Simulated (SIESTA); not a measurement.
**A series of single points on MoS2**

System: MoS2 (6 atoms in the cell).
Method: Kohn-Sham DFT of a periodic cell, LDA, PseudoDojo 0.4 standard, converted to PSML, no spin polarisation (SIESTA 5.4.2).

The 7 runs differ only in the geometry, by an even scaling of the cell at fixed fractional positions. The structure derives from an entry of the Crystallography Open Database.

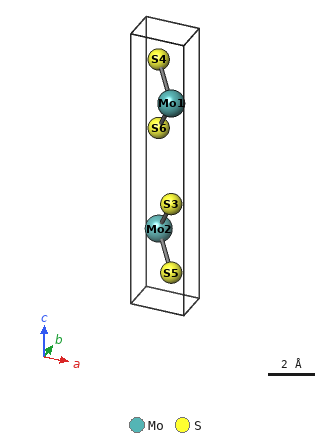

Figure 1. The structure of run 4 (ball-and-stick view of the cell of the calculation, seen slightly off an axis; atoms are numbered from 1 in the order of the input). An atom can appear more than once, as a periodic image.

## Input of run 4
```
SystemName                      MoS2
SystemLabel                     MoS2
NumberOfSpecies                 2
NumberOfAtoms                   6
%block ChemicalSpeciesLabel
  1  42 Mo
  2  16 S
%endblock ChemicalSpeciesLabel

LatticeConstant                 1.0 Ang
%block LatticeVectors
     3.1690000000     0.0000000000     0.0000000000
    -1.5845000000     2.7444345046     0.0000000000
     0.0000000000     0.0000000000    12.3240000000
%endblock LatticeVectors
AtomicCoordinatesFormat         Fractional
%block AtomicCoordinatesAndAtomicSpecies
     0.6666666667     0.3333333333     0.7500000000  1  Mo
     0.3333333333     0.6666666667     0.2500000000  1  Mo
     0.6666666667     0.3333333333     0.3770000000  2  S
     0.3333333333     0.6666666667     0.8770000000  2  S
     0.6666666667     0.3333333333     0.1230000000  2  S
     0.3333333333     0.6666666667     0.6230000000  2  S
%endblock AtomicCoordinatesAndAtomicSpecies

%block kgrid.MonkhorstPack
    8   0   0  0.0
    0   8   0  0.0
    0   0   2  0.0
%endblock kgrid.MonkhorstPack
XC.Functional                   LDA
XC.Authors                      PW92
PAO.BasisSize                   DZP
PAO.EnergyShift                 0.003 Ry
Mesh.Cutoff                     800 Ry
OccupationFunction              FD
ElectronicTemperature           0.05 eV
MaxSCFIterations                120
SCF.MustConverge                false
SCF.Mixer.Method                Pulay
SCF.Mixer.Weight                0.25
SCF.Mixer.History               8
SCF.DM.Tolerance                5.0e-05
SCF.H.Tolerance                 1.0e-03 eV
WriteForces                     true
Charge.Mulliken                 end
%block PAO.Basis
  Mo 5
  n=4 0 2
    3.234 0.000
  n=5 0 2
    8.826 0.000
  n=4 1 2
    3.729 0.000
  n=5 1 1
    8.826
  n=4 2 2
    6.749 0.000
%endblock PAO.Basis
```

Command:
```bash
siesta MoS2.fdf > MoS2.out 2>&1
```

Run 3 differs from it as follows:
```diff
-     3.1690000000     0.0000000000     0.0000000000
-    -1.5845000000     2.7444345046     0.0000000000
-     0.0000000000     0.0000000000    12.3240000000
+     3.1477309028     0.0000000000     0.0000000000
+    -1.5738654514     2.7260149261     0.0000000000
+     0.0000000000     0.0000000000    12.2412860984
```

## Results, with one run withheld

```csv
run,volume per atom (Å³),"free energy per atom, from the lowest run given (meV)",pressure (GPa),gap on the mesh (eV)
1,16.792,14.76,7.83,0.92
2,17.149,1.77,3.89,0.94
3,17.507,?,?,?
4,17.864,0.00,−2.85,0.96
5,18.221,9.59,−5.70,0.97
6,18.578,25.18,−8.24,0.98
7,18.936,46.19,−10.53,0.99
```

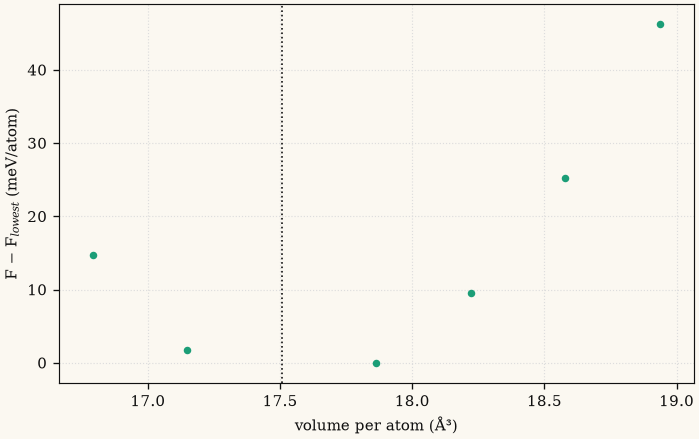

Figure 2. Free energy per atom of the runs given; the dotted line marks run 3.

Estimate the energy of run 3 from the others.

A cubic polynomial in V^(−2/3) (the Birch–Murnaghan form), fitted to the 6 runs given, misses them by at most 0.01 meV per atom. With x = V^(−2/3) − 0.14616 Å⁻², it reads F = 0.60605 − 3576.1 x + 9.0786e+05 x² + 1.3776e+06 x³ (meV per atom). At run 3 it gives −2.87 meV per atom, and the run itself gives −2.87. The slope of the fit gives a pressure −dF/dV of 0.33 GPa there, and the run prints 0.35 GPa. The fit has its minimum at 17.542 Å³ per atom, where V d²F/dV² gives 163 GPa. Cell shape and fractional positions are held, so this is the stiffness under even scaling; the relaxed bulk modulus wasn't computed and can be far lower in a crystal of layers, chains or molecules like this one. The gap on the mesh goes, without turning, from 0.92 eV in run 1 to 0.99 eV in run 7; run 3 has 0.95 eV. These are gaps of this functional on this mesh, which can miss the band edges; they aren't the measured gap.

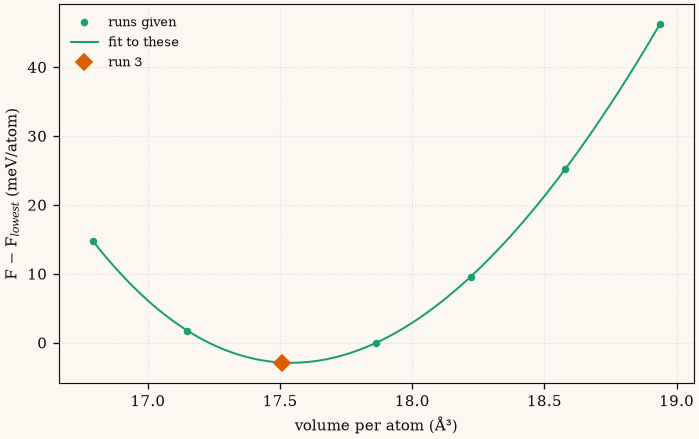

Figure 3. The fit and the withheld run.

## Some lines of the output (run 3)
```
[...]
outcell: Cell volume (Ang**3)        :    105.0396
stepf: Fermi-Dirac step function
siesta: Etot    =     -5022.259149
siesta: FreeEng =     -5022.259154
        iscf     Eharris(eV)        E_KS(eV)     FreeEng(eV)     dDmax    Ef(eV) dHmax(eV)
siesta: E_KS(eV) =            -5037.5959
siesta: E_KS - E_eggbox =     -5037.5959
siesta: Etot    =     -5037.595889
siesta: FreeEng =     -5037.595894
siesta:         Fermi =      -4.681833
siesta: Cell volume =        105.039556 Ang**3
    Orbital volume contribution        =           5.571121 eV
```

Notes: Points of doubt noted for this run: mulliken charges mean little with such far-reaching orbitals. With a small basis of atomic orbitals these values can differ much from converged plane-wave results.

Time and hardware: 7 timed runs behind this (LDA single point; inputs of 6 atoms) took 1.7 to 1.9 min of wall time each (median 1.8 min), on one thread of AMD EPYC 7R43 (Zen 3). Launch command of the longest: `siesta < MoS2.fdf > MoS2.out 2>&1`. The hosts were shared, so the times are rough.
